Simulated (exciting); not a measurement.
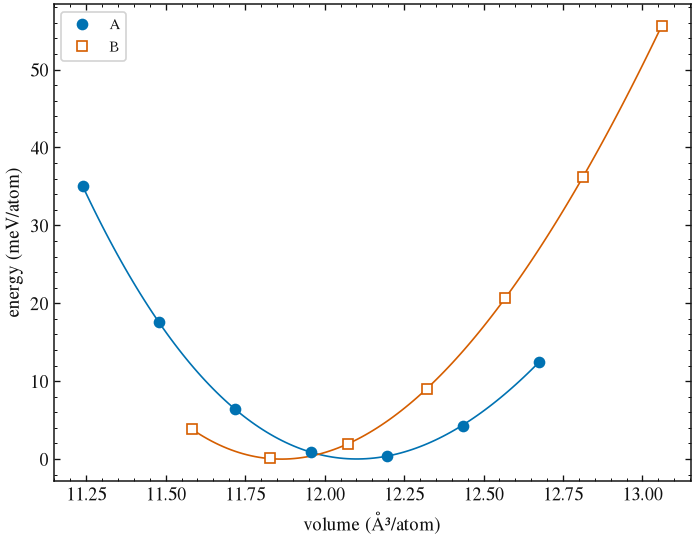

The figure compares two calculations of the energy against volume, each curve from its own zero. The first is for AlNi, space group Pm-3m (No. 221).

The cell holds 2 atoms.

Calculation (exciting sodium): all-electron LAPW DFT, collinear spins; energies at scaled volumes of the given cell, shape and fractions fixed, counted from the fit's minimum, third-order Birch-Murnaghan fit. Level: PBE, collinear spin.

- k mesh: 9×9×9
- occupations: Fermi–Dirac
- smearing width: 0.05 eV
- potentials: all electron LAPW+lo, shipped species files
- program settings: rgkmax 9

In the second, Ni is replaced by Fe on all its sites, which gives AlFe in the same structure.

Which of A and B is the second calculation, and what did the change do?

B. The equilibrium volume falls from 12.10 to 11.86 Å³/atom (−2.0 %) and the bulk modulus rises from 160 to 176 GPa (+10 %).

For both, limits of the calculation: forces left out, unreliable with spin in this program.

V0 and the bulk modulus come from third-order Birch–Murnaghan fits.

Timing: 14 of the runs behind this (PBE equation of state; inputs of 2 atoms) needed 92 s to 2.1 min of wall time each (median 1.9 min), on one thread of Arm Neoverse V1 or Intel Xeon Platinum 8375C (Ice Lake). Launch command: `OMP_NUM_THREADS=1 exciting_smp`. The hosts were shared, so the times are rough.
